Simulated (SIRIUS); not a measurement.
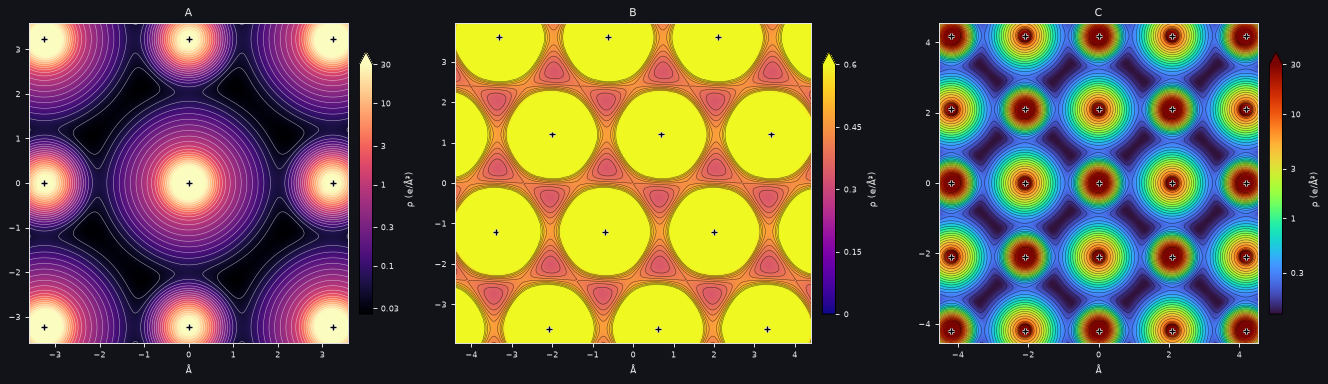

The electron density of 3 systems, each on a plane through atoms (crosses mark nuclei in the plane).

Theory: SIRIUS 7.12.0, Kohn-Sham DFT of a periodic cell, PBE, all-electron FP-LAPW.

System 1: MgO, the (001) plane of the conventional cell. Space group Fm-3m; a cell that goes back to a database of computed crystals (as listed there, or changed since), not necessarily the ambient phase.

```
Mg O
1.0
     4.19400    0.00000    0.00000
     0.00000    4.19400    0.00000
     0.00000    0.00000    4.19400
Mg O
4 4
Direct
  0.00000 0.00000 0.00000
  0.50000 0.50000 0.00000
  0.50000 0.00000 0.50000
  0.00000 0.50000 0.50000
  0.50000 0.00000 0.00000
  0.00000 0.50000 0.00000
  0.00000 0.00000 0.50000
  0.50000 0.50000 0.50000
```

System 2: Os, the (001) plane of the conventional cell. Space group P-1.

```yaml
crystal:
  lattice:
    - [1.89864, -1.92875, 0.01335]
    - [-1.92165, -0.03636, 1.94865]
    - [-1.93066, -0.01867, -1.95766]
  atoms:
    - { symbol: Os, position: [0.00000, 0.00000, 0.00000] }
```

System 3: NaI, the (100) plane of the conventional cell. Space group Fm-3m.

```
I Na
1.0
     6.47280    0.00000    0.00000
     0.00000    6.47280    0.00000
     0.00000    0.00000    6.47280
I Na
4 4
Cartesian
  3.2364 0.0000 0.0000
  0.0000 3.2364 0.0000
  0.0000 0.0000 3.2364
  3.2364 3.2364 3.2364
  0.0000 0.0000 0.0000
  3.2364 3.2364 0.0000
  3.2364 0.0000 3.2364
  0.0000 3.2364 3.2364
```

### Match each panel to its system.

Panel A is system 3, NaI: the plane holds I and Na. Na–I (3.24 Å): the density is about 0.13 e/Å³ at the midpoint. Panel B is system 2, Os: the plane holds Os. Os–Os (2.71 Å): the density is about 0.47 e/Å³ at the midpoint. Panel C is system 1, MgO: the plane holds Mg and O. Mg–O (2.10 Å): ρ at the midpoint is about 0.34 e/Å³.

Wall time of the runs: PBE band structure (2 atoms), 64 s; PBE single point (2 runs), 48 s to 2.2 min each. They ran on one thread of Arm Neoverse V2. This isn't a like-for-like benchmark. The hosts were shared with other jobs, which can slow a run.
